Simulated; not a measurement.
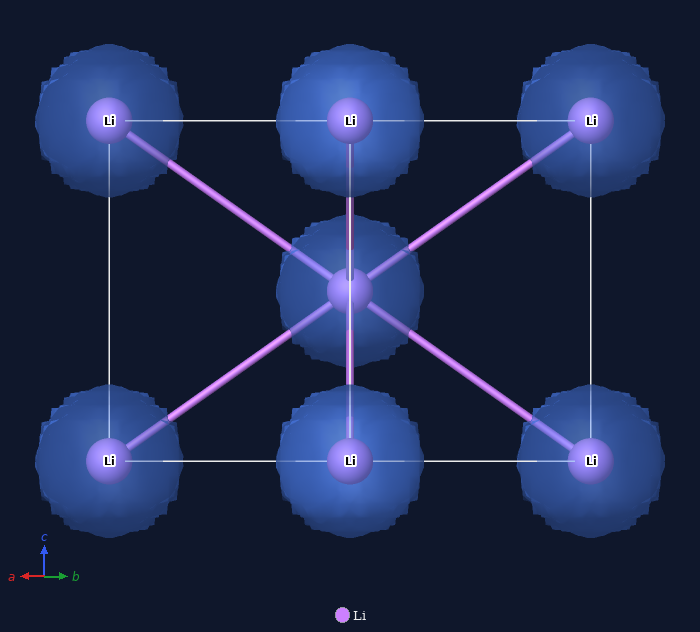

Li. Isosurface of the valence pseudo-density at 0.1 e/Å³ (blue), seen along [110]. Sticks mark near contacts.

Space group Im-3m.

Computed with an electronic-structure code, Kohn-Sham DFT of a periodic cell, PBE with D3(BJ), built-in PAW.

How is the density connected at this value?

Answer. At this value the density breaks into separate islands; it holds about 65 % of the electrons treated as valence (semicore included). It bridges none of the near contacts. It is pinched off along the shortest Li–Li (2.88 Å) contacts. On the grid the lowest density along these lines, outside the cores, is 0.06 e/Å³ (Li–Li, 2.88 Å).

The PBE+D3(BJ) cell relaxation behind this took 1.5 s of wall time on 2 threads of Arm Neoverse V1, with a peak memory of 0.26 GiB. The host was shared, and the program was a development build.
